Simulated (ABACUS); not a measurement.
## InP: geometry relaxation (part 1 of 2)

The run: geometry relaxation of InP (F-43m, 2 atoms in the cell). Method and program: Kohn-Sham DFT of a periodic cell, PBE, SPMS ONCV 1.0 PBE, no spin polarisation (ABACUS 3.10.1).

The structure derives from an entry of the Crystallography Open Database.

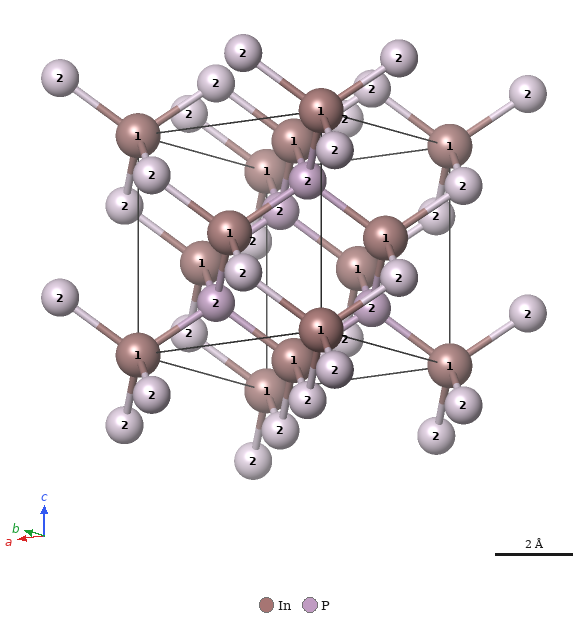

*The structure as given in the input (ball-and-stick view of the cell 4 times as large as that of the calculation, set on its symmetry axes, seen at an oblique angle; neighbours outside the cell are drawn fainter; atoms are numbered from 1 in the order of the input).*

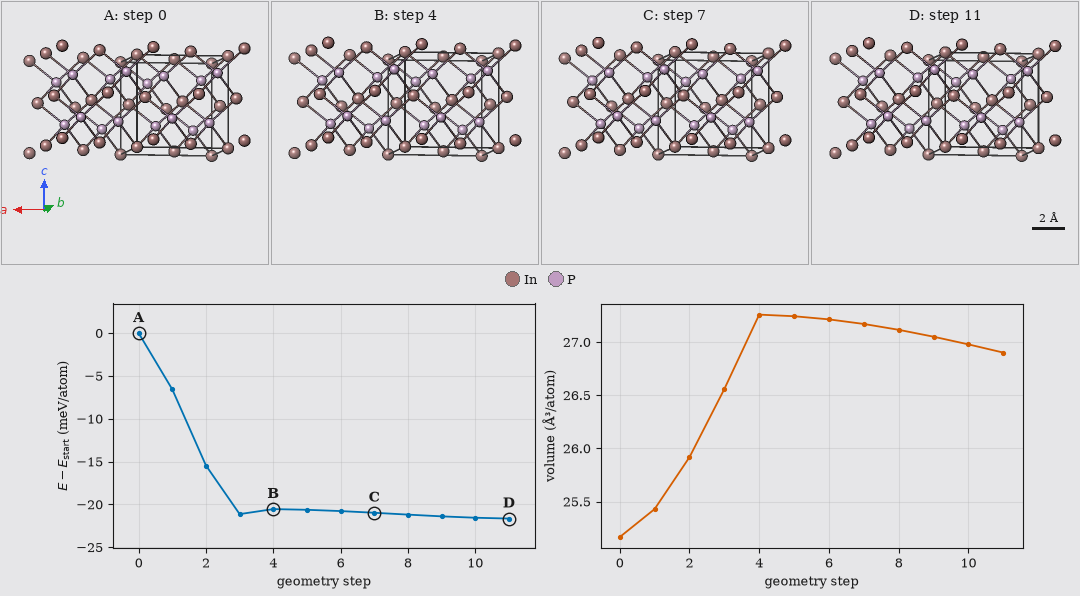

*Frames of the relaxation (ball-and-stick view of the cell 4 times as large as that of the calculation, set on its symmetry axes, repeated 2 × 2 × 1, seen at an oblique angle) above the curves, on which the letters mark them (steps are counted from 0).*

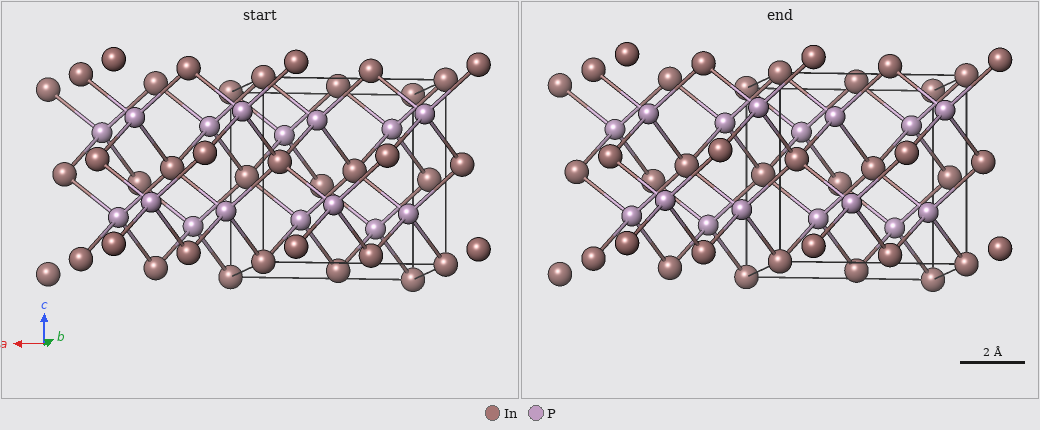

*Before (left) and after (right) the relaxation, at one scale (ball-and-stick view of the cell 4 times as large as that of the calculation, set on its symmetry axes, repeated 2 × 2 × 1, seen at an oblique angle).*

The energy falls by 21.6 meV per atom in 11 geometry steps. All forces vanish by symmetry, so only the cell relaxes. The pressure goes from 4.42 to −0.13 GPa. The atoms keep their places relative to the cell (all moves are under 0.005 Å). Cell: a = b = c 5.861 → 5.993 Å (+2.2 %). Volume +6.9 %. Among the contacts that change: In1–P2 2.538 → 2.595 Å. The space group stays F-43m (No. 216). (Atoms are counted from 1 in the order of the input.)

These pictures come from the run below.

**The input**
```python
"""Relaxation by an ASE optimiser with ABACUS as a small file-based calculator."""
import re
import subprocess
import numpy as np
from ase.calculators.calculator import Calculator, all_changes
from ase.filters import FrechetCellFilter
from ase.io import read
from ase.optimize import FIRE
from ase.stress import full_3x3_to_voigt_6_stress
from ase.units import Bohr, GPa

atoms = read("InP.xyz")
atoms = atoms[(-atoms.numbers).argsort(kind="stable")]  # ABACUS lists atoms element by element
pseudo = {'In': '49_In_13_2.5_3.1_pbe_n_v1.0.upf', 'P': '15_P_5_1.8_1.9_pbe_n_v1.0.upf'}
orbital = {'In': 'In_confined-atom_8au_2s2p2d.orb', 'P': 'P_confined-atom_7au_2s2p1d.orb'}
magmoms = None
kmesh = [7, 7, 7]
params = {
    'suffix': 'InP',
    'calculation': 'scf',
    'basis_type': 'lcao',
    'pseudo_dir': './',
    'orbital_dir': './',
    'symmetry': 1,
    'dft_functional': 'pbe',
    'ecutwfc': 100,
    'pseudo_rcut': 10,
    'nspin': 1,
    'nbands': 13,
    'ks_solver': 'genelpa',
    'smearing_method': 'fd',
    'smearing_sigma': 0.00367493,
    'scf_thr': 1e-07,
    'scf_nmax': 100,
    'mixing_type': 'broyden',
    'mixing_beta': 0.7,
    'cal_force': 1,
    'cal_stress': 1,
    'out_mul': 1,
}


def write_input(atoms):
    symbols = atoms.get_chemical_symbols()
    elements = list(dict.fromkeys(symbols))
    lines = ["ATOMIC_SPECIES"] + [f"{e} {atoms.get_masses()[symbols.index(e)]:.4f} {pseudo[e]}" for e in elements]
    if orbital:
        lines += ["", "NUMERICAL_ORBITAL"] + [orbital[e] for e in elements]
    lines += ["", "LATTICE_CONSTANT", f"{1 / Bohr:.10f}", "", "LATTICE_VECTORS"]
    lines += [" ".join(f"{x:.10f}" for x in v) for v in atoms.cell]
    lines += ["", "ATOMIC_POSITIONS", "Direct"]
    for e in elements:
        lines += ["", e, "0.0", str(symbols.count(e))]
        for i, p in enumerate(atoms.get_scaled_positions(wrap=False)):
            if symbols[i] == e:
                mag = "" if magmoms is None else " mag " + " ".join(str(x) for x in (magmoms[i] if isinstance(magmoms[i], list) else [magmoms[i]]))
                lines.append(" ".join(f"{x:.10f}" for x in p) + " 1 1 1" + mag)
    open("STRU", "w").write("\n".join(lines) + "\n")
    open("KPT", "w").write("K_POINTS\n0\nGamma\n%d %d %d 0 0 0\n" % tuple(kmesh))
    open("INPUT", "w").write("INPUT_PARAMETERS\n" + "".join(f"{k:<20s}{v}\n" for k, v in params.items()))


class Abacus(Calculator):
    implemented_properties = ["energy", "free_energy", "forces", "stress"]

    def calculate(self, atoms=None, properties=("energy",), system_changes=all_changes):
        super().calculate(atoms, properties, system_changes)
        write_input(self.atoms)
        subprocess.run(['mpirun', '-np', '4', 'abacus'], check=True)
        log = open("OUT.InP/running_scf.log").read()
        if "charge density convergence is achieved" not in log:
            raise RuntimeError("SCF not converged")
        rows = lambda title, n: np.array([l.split()[-3:] for l in log.split(title)[-1].split("\n")[2:2 + n]], float)
        energy = float(re.findall(r"FINAL_ETOT_IS (\S+)", log)[-1])
        stress = -rows("TOTAL-STRESS", 3) / 10 * GPa  # ABACUS prints kbar, compression positive
        self.results = dict(energy=energy, free_energy=energy, forces=rows("TOTAL-FORCE", len(self.atoms)), stress=full_3x3_to_voigt_6_stress(stress))


atoms.calc = Abacus()
opt = FIRE(FrechetCellFilter(atoms), logfile="opt.log", trajectory="relax.traj")
print("optimiser converged:", opt.run(fmax=0.03, steps=60))
```

**File InP.xyz**
```
2
Lattice="0.0000000000 2.9305000000 2.9305000000 2.9305000000 0.0000000000 2.9305000000 2.9305000000 2.9305000000 0.0000000000" Properties=species:S:1:pos:R:3 pbc="T T T"
In     0.0000000000      0.0000000000      0.0000000000
P      4.3957500000      4.3957500000      4.3957500000
```

**File INPUT**
```
INPUT_PARAMETERS
suffix              InP
calculation         scf
basis_type          lcao
pseudo_dir          ./
orbital_dir         ./
symmetry            1
dft_functional      pbe
ecutwfc             100
pseudo_rcut         10
nspin               1
nbands              13
ks_solver           genelpa
smearing_method     fd
smearing_sigma      0.00367493
scf_thr             1e-07
scf_nmax            100
mixing_type         broyden
mixing_beta         0.7
cal_force           1
cal_stress          1
out_mul             1
```

**File STRU**
```
ATOMIC_SPECIES
In 114.8180 49_In_13_2.5_3.1_pbe_n_v1.0.upf
P 30.9738 15_P_5_1.8_1.9_pbe_n_v1.0.upf

NUMERICAL_ORBITAL
In_confined-atom_8au_2s2p2d.orb
P_confined-atom_7au_2s2p1d.orb

LATTICE_CONSTANT
1.8897261258

LATTICE_VECTORS
0.0000000000 2.9963644396 2.9963644396
2.9963644396 0.0000000000 2.9963644396
2.9963644396 2.9963644396 0.0000000000

ATOMIC_POSITIONS
Direct

In
0.0
1
0.0000000000 0.0000000000 -0.0000000000 1 1 1

P
0.0
1
0.7500000000 0.7500000000 0.7500000000 1 1 1
```

**File KPT**
```
K_POINTS
0
Gamma
7 7 7 0 0 0
```

Command:
```bash
OMP_NUM_THREADS=1 python run_abacus.py > log
```

**Output**
```
ABACUS v3.10.1

               Atomic-orbital Based Ab-initio Computation at UStc

 ------------------------------------------------------------------------------------

 READING GENERAL INFORMATION
                           global_out_dir = OUT.InP/
                           global_in_card = INPUT
                               pseudo_dir = ./
                              orbital_dir = ./
                                    DSIZE = 4
                                    GSIZE = 1

 READING UNITCELL INFORMATION
                                    ntype = 2
                  lattice constant (Bohr) = 1.88973
              lattice constant (Angstrom) = 1

 READING ATOM TYPE 1
                               atom label = In
                      L=0, number of zeta = 2
                      L=1, number of zeta = 2
                      L=2, number of zeta = 2
             number of atom for this type = 1

 READING ATOM TYPE 2
                               atom label = P
                      L=0, number of zeta = 2
                      L=1, number of zeta = 2
                      L=2, number of zeta = 1
             number of atom for this type = 1

                        TOTAL ATOM NUMBER = 2
DIRECT COORDINATES
    atom                   x                   y                   z     mag                  vx                  vy                  vz
taud_In1            0.0000000000        0.0000000000        0.0000000000  0.0000        0.0000000000        0.0000000000        0.0000000000
taud_P1            0.7500000000        0.7500000000        0.7500000000  0.0000        0.0000000000        0.0000000000        0.0000000000

                          Volume (Bohr^3) = 363.087
                             Volume (A^3) = 53.8039

 Lattice vectors: (Cartesian coordinate: in unit of a_0)
                   +0            +2.99636            +2.99636
             +2.99636                  +0            +2.99636
             +2.99636            +2.99636                  +0
 Reciprocal vectors: (Cartesian coordinate: in unit of 2 pi/a_0)
            -0.166869           +0.166869           +0.166869
            +0.166869           -0.166869           +0.166869
            +0.166869           +0.166869           -0.166869
 The esolver type has been set to : ksdft_lcao

                PAO radial cut off (Bohr) = 10

 Read in pseudopotential file is 49_In_13_2.5_3.1_pbe_n_v1.0.upf
                     pseudopotential type = NC
          exchange-correlation functional = PBE
                 nonlocal core correction = 1
                        valence electrons = 13
                                     lmax = 2
                           number of zeta = 3
                     number of projectors = 6
                           L of projector = 0
                           L of projector = 0
                           L of projector = 1
                           L of projector = 1
                           L of projector = 2
                           L of projector = 2
                PAO radial cut off (Bohr) = 10

 Read in pseudopotential file is 15_P_5_1.8_1.9_pbe_n_v1.0.upf
                     pseudopotential type = NC
          exchange-correlation functional = PBE
                 nonlocal core correction = 1
                        valence electrons = 5
                                     lmax = 2
                           number of zeta = 2
                     number of projectors = 6
                           L of projector = 0
                           L of projector = 0
                           L of projector = 1
                           L of projector = 1
                           L of projector = 2
                           L of projector = 2
     initial pseudo atomic orbital number = 13

 SETUP THE ELECTRONS NUMBER
            electron number of element In = 13
      total electron number of element In = 13
             electron number of element P = 5
       total electron number of element P = 5
            AUTOSET number of electrons:  = 18
                           occupied bands = 9
                                   NLOCAL = 31
                                   NBANDS = 13
                                   NBANDS = 13
                                   NLOCAL = 31

%%%%%%%%%%%%%%%%%%%%%%%%%%%%%%%%%%%%%%%%%%%%%%%%%%%%%%%%%%%%%%%%%%%%%%%%%%%%%%%%%%%%%%%%%%%%%%%%%%%%%%%%%%
 Warning: the number of valence electrons in pseudopotential > 3 for In: [Kr] 4d10 5s2 5p1
 Pseudopotentials with additional electrons can yield (more) accurate outcomes, but may be less efficient.
 If you're confident that your chosen pseudopotential is appropriate, you can safely ignore this warning.
%%%%%%%%%%%%%%%%%%%%%%%%%%%%%%%%%%%%%%%%%%%%%%%%%%%%%%%%%%%%%%%%%%%%%%%%%%%%%%%%%%%%%%%%%%%%%%%%%%%%%%%%%%

 SETUP THE PLANE WAVE BASIS
 energy cutoff for charge/potential (unit:Ry) = 400
            fft grid for charge/potential = [ 54, 54, 54 ]
                        fft grid division = [ 2, 2, 2 ]
        big fft grid for charge/potential = [ 27, 27, 27 ]
                                     nbxx = 5103
                                     nrxx = 40824

 SETUP PLANE WAVES FOR CHARGE/POTENTIAL
                    number of plane waves = 49061
                         number of sticks = 1777

 PARALLEL PW FOR CHARGE/POTENTIAL
     PROC   COLUMNS(POT)             PW
        1            444          12265
        2            443          12266
        3            445          12265
        4            445          12265
 --------------- sum -------------------
        4           1777          49061
                            number of |g| = 435
                                  max |g| = 36.1709
                                  min |g| = 0.0835357

----------- Double Check Mixing Parameters Begin ------------
mixing_type: broyden
mixing_beta: 0.7
mixing_gg0: 1
mixing_gg0_min: 0.1
mixing_ndim: 8
----------- Double Check Mixing Parameters End ------------

 LATTICE VECTORS: (CARTESIAN COORDINATE: IN UNIT OF A0)
                   +0            +2.99636            +2.99636
             +2.99636                  +0            +2.99636
             +2.99636            +2.99636                  +0
                       right hand lattice = 1
                                   NORM_A = 4.2375
                                   NORM_B = 4.2375
                                   NORM_C = 4.2375
                           ALPHA (DEGREE) = 60
                           BETA  (DEGREE) = 60
                           GAMMA (DEGREE) = 60

 The lattice vectors have been changed (STRU_SIMPLE.cif)

(for optimal symmetric configuration:)
                             BRAVAIS TYPE = 3
                     BRAVAIS LATTICE NAME = 03. Cubic F (face-centered)
                                    ibrav = 3
                                    IBRAV = 3
                                  BRAVAIS = FACE CENTERED CUBIC
                       LATTICE CONSTANT A = 5.99273
Original cell was already a primitive cell.
                        ROTATION MATRICES = 48
              PURE POINT GROUP OPERATIONS = 24
                   SPACE GROUP OPERATIONS = 24
                                       C2 = 3
                                       C3 = 8
                                       C4 = 0
                                       C6 = 0
                                       S1 = 6
                                       S3 = 0
                                       S4 = 6
                                       S6 = 0
                              POINT GROUP = T_d
                                       C2 = 3
                                       C3 = 8
                                       C4 = 0
                                       C6 = 0
                                       S1 = 6
                                       S3 = 0
                                       S4 = 6
                                       S6 = 0
               POINT GROUP IN SPACE GROUP = T_d

 SETUP K-POINTS
                                    nspin = 1
                   Input type of k points = Monkhorst-Pack(Gamma)
                                   nkstot = 343
                       right hand lattice = 1
(for reciprocal lattice: )
                             BRAVAIS TYPE = 2
                     BRAVAIS LATTICE NAME = 02. Cubic I (body-centered)
                                    ibrav = 2
                       right hand lattice = 1
(for k-lattice: )
                             BRAVAIS TYPE = 2
                     BRAVAIS LATTICE NAME = 02. Cubic I (body-centered)
                                    ibrav = 2
                       right hand lattice = 1
                        ROTATION MATRICES = 48
                               nkstot_ibz = 20
K-POINTS REDUCTION ACCORDING TO SYMMETRY
     IBZ    DIRECT_X    DIRECT_Y    DIRECT_Z  WEIGHT  ibz2bz
       1  0.00000000  0.00000000  0.00000000  0.0029       0
       2  0.14285714  0.14285714  0.14285714  0.0233       1
       3  0.28571429  0.28571429  0.28571429  0.0233       2
       4  0.42857143  0.42857143  0.42857143  0.0233       3
       5  0.14285714  0.14285714  0.00000000  0.0175       8
       6  0.28571429  0.14285714  0.28571429  0.0700       9
       7  0.42857143  0.28571429  0.42857143  0.0700      10
       8 -0.42857143  0.42857143  0.42857143  0.0700      11
       9  0.42857143  0.28571429  0.28571429  0.0700      12
      10  0.28571429  0.14285714  0.14285714  0.0350      13
      11  0.28571429  0.28571429  0.00000000  0.0175      16
      12  0.42857143  0.42857143  0.14285714  0.0700      17
      13 -0.28571429  0.42857143  0.42857143  0.0700      18
      14 -0.42857143  0.28571429  0.28571429  0.0350      19
      15  0.42857143  0.42857143  0.00000000  0.0175      24
      16 -0.14285714  0.42857143  0.42857143  0.0350      25
      17  0.42857143  0.28571429  0.14285714  0.0700      66
      18 -0.42857143  0.42857143  0.28571429  0.1399      67
      19 -0.42857143  0.42857143  0.14285714  0.0700      74
      20 -0.28571429  0.42857143  0.28571429  0.0700      75

                               nkstot now = 20
[... K-POINTS DIRECT COORDINATES: 20 rows ...]

           k-point number in this process = 20
       minimum distributed K point number = 20
[... stars of the k points ...]

[... K-POINTS CARTESIAN COORDINATES: 20 rows ...]

[... K-POINTS DIRECT COORDINATES: 20 rows ...]

 SETUP PLANE WAVES FOR WAVE FUNCTIONS
     energy cutoff for wavefunc (unit:Ry) = 100
              fft grid for wave functions = [ 54, 54, 54 ]
                    number of plane waves = 7727
                         number of sticks = 511

 PARALLEL PW FOR WAVE FUNCTIONS
     PROC   COLUMNS(POT)             PW
        1            128           1931
        2            128           1933
        3            128           1933
        4            127           1930
 --------------- sum -------------------
        4            511           7727

 SET NONLOCAL PSEUDOPOTENTIAL PROJECTORS
 SET NONLOCAL PSEUDOPOTENTIAL PROJECTORS
 max number of nonlocal projetors among all species is 6

 -------------------------------------------
 SELF-CONSISTENT
 -------------------------------------------
```
